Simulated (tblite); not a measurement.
## Run report: NbCu3Te4, single-point calculation

NbCu3Te4 (8 atoms in the cell), computed with GFN2-xTB tight binding on a periodic cluster of cells at the zone centre (tblite 0.8.0).

The structure derives from a Materials Project entry. The run did not end well. The geometry comes from this level: r2SCAN (a point of a series of volumes). It belongs to a series of runs on one base structure; here: volume -12%.

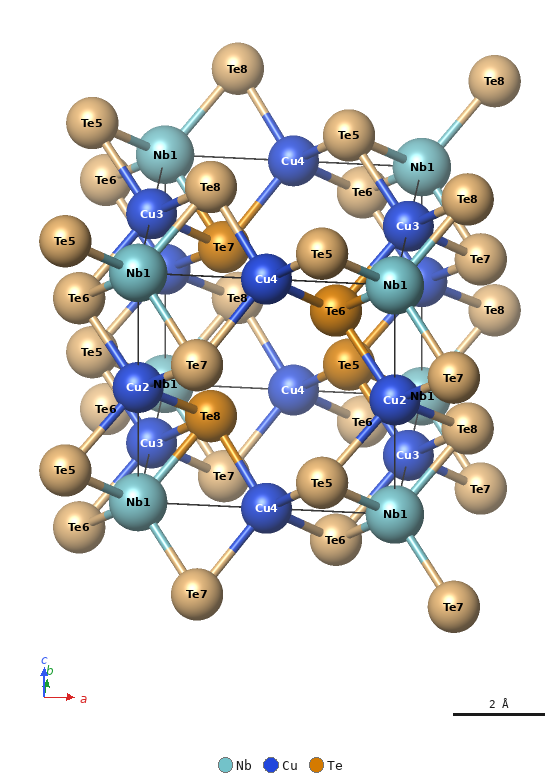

**Figure 1.** The structure (ball-and-stick view of the cell of the calculation, seen at an oblique angle; neighbours outside the cell are drawn fainter; atoms are numbered from 1 in the order of the input). An atom can appear more than once, as a periodic image. Near neighbours in the periodic cell (some may lie outside the picture): Nb has 4 Te at 2.54 Å; Cu has 4 Te at 2.50 Å; Te has 3 Cu at 2.50 Å and 1 Nb at 2.54 Å.

### Input
```python
import json
from ase import Atoms
from ase.build import make_supercell
from ase.units import Bohr, GPa, Hartree
from tblite.interface import Calculator

atoms = Atoms(['Nb', 'Cu', 'Cu', 'Cu', 'Te', 'Te', 'Te', 'Te'],
              cell=[[5.71509711, 0.0, 0.0], [0.0, 5.71509711, 0.0], [0.0, 0.0, 5.71509711]],
              scaled_positions=[[0.0, 0.0, 0.0], [0.0, 0.0, 0.5], [0.0, 0.5, 0.0], [0.5, 0.0, 0.0], [0.743471181, 0.743471181, 0.256528819], [0.743471181, 0.256528819, 0.743471181], [0.256528819, 0.743471181, 0.743471181], [0.256528819, 0.256528819, 0.256528819]],
              pbc=True)
cluster = make_supercell(atoms, [[2, 0, 0], [0, 2, 0], [0, 0, 2]])
calc = Calculator('GFN2-xTB', cluster.numbers, cluster.positions / Bohr, lattice=cluster.cell[:] / Bohr, periodic=cluster.pbc)
calc.set('temperature', 0.02 / Hartree)
calc.set('max-iter', 150)
res = calc.singlepoint()
levels = res.get('orbital-energies') * Hartree
nv = round(res.get('orbital-occupations').sum() / 2)
cells = len(cluster) // len(atoms)
out = {'energy_per_cell': res.get('energy') * Hartree / cells, 'homo': levels[nv - 1], 'lumo': levels[nv],
       'stress': (-res.get('virial') * Hartree / cluster.get_volume() / GPa).tolist(), 'charges': res.get('charges')[:len(atoms)].tolist(), 'electrons': 2 * nv / cells}
json.dump(out, open('results.json', 'w'))
for key, value in out.items():
    print(key, value)
```

Machine: 1 thread of Arm Neoverse V2, 24 GiB of memory available, shared host.

Launch command:
```bash
python run.py
```

### Log
```
------------------------------------------------------------
  cycle        total energy    energy error   density error
------------------------------------------------------------
      1     -206.8502814779  -2.0799196E+02   3.2089320E-01
      2      1.980425594734   2.0883071E+02   1.1044664E+00
      3     -203.3139580592  -2.0529438E+02   2.9239239E-01
      4     -207.1589364830  -3.8449784E+00   2.1069848E-01
      5     -208.9122730369  -1.7533366E+00   1.6820286E-01
      6     -208.9384647903  -2.6191753E-02   1.6784975E-01
      7     -120.6963610097   8.8242104E+01   6.8521740E-01
      8     -141.9752657146  -2.1278905E+01   5.9288492E-01
      9     -149.9277105295  -7.9524448E+00   5.4714538E-01
     10     -151.8287140625  -1.9010035E+00   5.4460365E-01
     11     -153.1054181433  -1.2767041E+00   5.3721634E-01
     12     -148.4462189391   4.6591992E+00   6.0496144E-01
     13     -150.9884611517  -2.5422422E+00   5.8894468E-01
     14     -162.1738615813  -1.1185400E+01   5.5361433E-01
     15     -173.5467570795  -1.1372895E+01   4.6102110E-01
     16     -182.0582473997  -8.5114903E+00   4.2209502E-01
     17     -182.5459787920  -4.8773139E-01   5.2335166E-01
     18     -186.7623826516  -4.2164039E+00   5.0894082E-01
     19     -189.2508309752  -2.4884483E+00   5.0290492E-01
     20     -192.0167908030  -2.7659598E+00   4.7908517E-01
     21     -193.0469921894  -1.0302014E+00   4.6909486E-01
     22     -193.0853722330  -3.8380044E-02   4.6936279E-01
     23     -193.0824731109   2.8991221E-03   4.7025392E-01
     24     -193.3623304939  -2.7985738E-01   4.6421638E-01
     25     -193.8652363559  -5.0290586E-01   4.5729821E-01
     26     -194.3161840121  -4.5094766E-01   4.5225442E-01
     27     -194.1573582013   1.5882581E-01   4.5423655E-01
     28     -194.4286896722  -2.7133147E-01   4.5523097E-01
     29     -195.5016359624  -1.0729463E+00   4.4268586E-01
     30     -195.2588010233   2.4283494E-01   4.4591043E-01
     31     -195.3680876293  -1.0928661E-01   4.4466372E-01
     32     -195.3271810474   4.0906582E-02   4.4944386E-01
     33     -194.7543373914   5.7284366E-01   4.5501023E-01
     34     -194.7161697448   3.8167647E-02   4.5539641E-01
     35     -194.6764835762   3.9686169E-02   4.5997714E-01
     36     -194.6832505240  -6.7669479E-03   4.5991009E-01
     37     -194.5045454114   1.7870511E-01   4.6249062E-01
     38     -194.6242791343  -1.1973372E-01   4.6070040E-01
     39     -194.6279861598  -3.7070255E-03   4.6088228E-01
     40     -194.5754392355   5.2546924E-02   4.6175064E-01
     41     -194.8323087167  -2.5686948E-01   4.5623503E-01
     42     -194.6675343885   1.6477433E-01   4.5748268E-01
     43     -195.0437351957  -3.7620081E-01   4.5687240E-01
     44     -195.2922359980  -2.4850080E-01   4.5263127E-01
     45     -195.5637408095  -2.7150481E-01   4.5141687E-01
     46     -195.5545194862   9.2213233E-03   4.5125116E-01
     47     -195.5166667753   3.7852711E-02   4.4992826E-01
     48     -195.7191083715  -2.0244160E-01   4.4564580E-01
     49     -195.6044258506   1.1468252E-01   4.4559996E-01
     50     -195.5580506535   4.6375197E-02   4.4702969E-01
     51     -195.4707299476   8.7320706E-02   4.4825216E-01
     52     -196.1272404434  -6.5651050E-01   4.4242716E-01
     53     -196.1270778607   1.6258276E-04   4.4249676E-01
     54     -197.7252292960  -1.5981514E+00   4.1906616E-01
     55     -200.0265193490  -2.3012901E+00   3.8847797E-01
     56     -200.8707177986  -8.4419845E-01   3.7765469E-01
     57     -201.3752129961  -5.0449520E-01   3.6799862E-01
     58     -201.4104959159  -3.5282920E-02   3.6715583E-01
     59     -201.3893715089   2.1124407E-02   3.6758034E-01
     60     -201.5395649953  -1.5019349E-01   3.6577222E-01
     61     -202.2197084082  -6.8014341E-01   3.5591055E-01
     62     -202.6355531049  -4.1584470E-01   3.4940667E-01
     63     -203.3547282646  -7.1917516E-01   3.3513344E-01
     64     -203.7561741445  -4.0144588E-01   3.2194522E-01
     65     -203.3245815885   4.3159256E-01   3.2618900E-01
     66     -203.0379218741   2.8665971E-01   3.3123336E-01
     67     -204.2898864537  -1.2519646E+00   3.1067935E-01
     68     -205.5088041651  -1.2189177E+00   2.9639758E-01
     69     -206.8097928023  -1.3009886E+00   2.7990577E-01
     70     -206.9073607582  -9.7567956E-02   2.7533309E-01
     71     -206.7996020196   1.0775874E-01   2.7546949E-01
     72     -206.9387879039  -1.3918588E-01   2.7310921E-01
     73     -207.0981589197  -1.5937102E-01   2.7115507E-01
     74     -207.8919794524  -7.9382053E-01   2.5495844E-01
     75     -208.0512654654  -1.5928601E-01   2.4464970E-01
     76     -208.0938711956  -4.2605730E-02   2.4275573E-01
     77     -208.1808359542  -8.6964759E-02   2.3956844E-01
     78     -208.0993251580   8.1510796E-02   2.4725029E-01
     79     -209.0274104026  -9.2808524E-01   2.1243876E-01
     80     -209.0572301110  -2.9819708E-02   2.1291835E-01
     81     -209.0508188447   6.4112663E-03   2.1318403E-01
     82     -208.9168683118   1.3395053E-01   2.2192688E-01
     83     -209.8500982239  -9.3322991E-01   1.8128321E-01
     84     -209.9425093208  -9.2411097E-02   1.6496647E-01
     85     -209.9563570828  -1.3847762E-02   1.5861916E-01
     86     -210.1096759153  -1.5331883E-01   1.4421276E-01
     87     -210.1701127941  -6.0436879E-02   1.3842982E-01
     88     -210.1655201930   4.5926011E-03   1.3682771E-01
     89     -210.1753552405  -9.8350475E-03   1.3573634E-01
     90     -210.2263034148  -5.0948174E-02   1.2942214E-01
     91     -210.2036810241   2.2622391E-02   1.2932761E-01
     92     -210.1806310648   2.3049959E-02   1.2701358E-01
     93     -210.1888526725  -8.2216078E-03   1.2554234E-01
     94     -210.1934512978  -4.5986252E-03   1.2442652E-01
     95     -210.2181568434  -2.4705546E-02   1.2274165E-01
     96     -210.2212502441  -3.0934007E-03   1.2268860E-01
     97     -210.2343634299  -1.3113186E-02   1.2217158E-01
     98     -210.2350323206  -6.6889074E-04   1.2221468E-01
     99     -210.2383042580  -3.2719374E-03   1.2030925E-01
    100     -210.2931986153  -5.4894357E-02   1.1218420E-01
    101     -210.2927841775   4.1443778E-04   1.1118160E-01
    102     -210.2879497043   4.8344732E-03   1.1335820E-01
    103     -210.2562702830   3.1679421E-02   1.1259797E-01
    104     -210.2694753678  -1.3205085E-02   1.0558544E-01
    105     -210.3065816269  -3.7106259E-02   9.6618488E-02
    106     -210.3182453366  -1.1663710E-02   8.9116055E-02
    107     -210.3812396324  -6.2994296E-02   8.2047151E-02
    108     -210.3999621341  -1.8722502E-02   7.4764013E-02
    109     -210.3990249307   9.3720336E-04   7.4341229E-02
    110     -210.3923700619   6.6548688E-03   7.3546597E-02
    111     -210.3711130961   2.1256966E-02   7.1148733E-02
    112     -210.3813075162  -1.0194420E-02   6.5342853E-02
    113     -210.3755655487   5.7419675E-03   6.3900885E-02
    114     -210.3679247718   7.6407770E-03   6.3814910E-02
    115     -210.3679448753  -2.0103556E-05   6.3705340E-02
    116     -210.3680215397  -7.6664392E-05   6.3678439E-02
    117     -210.3690961753  -1.0746356E-03   6.3131685E-02
    118     -210.3606938450   8.4023303E-03   6.2929365E-02
    119     -210.3650137552  -4.3199102E-03   6.2230896E-02
    120     -210.3647154995   2.9825571E-04   5.9675374E-02
    121     -210.3667642913  -2.0487917E-03   6.0449602E-02
    122     -210.3671008888  -3.3659756E-04   6.3031241E-02
    123     -210.3633675358   3.7333530E-03   5.7194103E-02
    124     -210.3622050076   1.1625282E-03   5.5362850E-02
    125     -210.3633789609  -1.1739534E-03   5.4729742E-02
    126     -210.3613095410   2.0694199E-03   5.5161902E-02
    127     -210.3596346651   1.6748759E-03   5.5105017E-02
    128     -210.3595677438   6.6921228E-05   5.7715689E-02
    129     -210.3690110579  -9.4433141E-03   5.6873503E-02
    130     -210.3754663153  -6.4552573E-03   5.4837544E-02
    131     -210.3460170999   2.9449215E-02   5.9419307E-02
    132     -210.3577971157  -1.1780016E-02   5.4791354E-02
    133     -210.3489465225   8.8505932E-03   5.5870853E-02
    134     -210.3412722988   7.6742237E-03   5.7655055E-02
    135     -210.3117665613   2.9505737E-02   6.0695143E-02
    136     -210.2987617734   1.3004788E-02   5.8915522E-02
    137     -210.2986589926   1.0278077E-04   5.8985241E-02
    138     -210.2967482554   1.9107372E-03   5.9542355E-02
    139     -210.2889311849   7.8170705E-03   5.9416148E-02
    140     -210.2815481304   7.3830545E-03   6.0069211E-02
    141     -210.2731202159   8.4279146E-03   5.8883349E-02
    142     -210.2879898593  -1.4869643E-02   5.4069158E-02
    143     -210.2772605787   1.0729281E-02   5.5298952E-02
    144     -210.2702229132   7.0376654E-03   5.5522106E-02
    145     -210.2627318933   7.4910200E-03   5.4877299E-02
    146     -210.2667375224  -4.0056292E-03   5.3967963E-02
    147     -210.2742911765  -7.5536540E-03   5.3352572E-02
    148     -210.2775894806  -3.2983042E-03   5.3143477E-02
    149     -210.2736259256   3.9635550E-03   5.3432939E-02
    150     -210.2695195519   4.1063737E-03   5.3111499E-02
------------------------------------------------------------

 total:                                  18.304 sec
tblite.exceptions.TBLiteRuntimeError: SCF not converged in 150 cycles
```

### Outcome

- outcome: not converged
- space group (tolerance 0.01 Å): P-43m (215)
- wall time: 19 s
- peak memory: 0.14 GiB

The run did not converge. Its last values are not results.
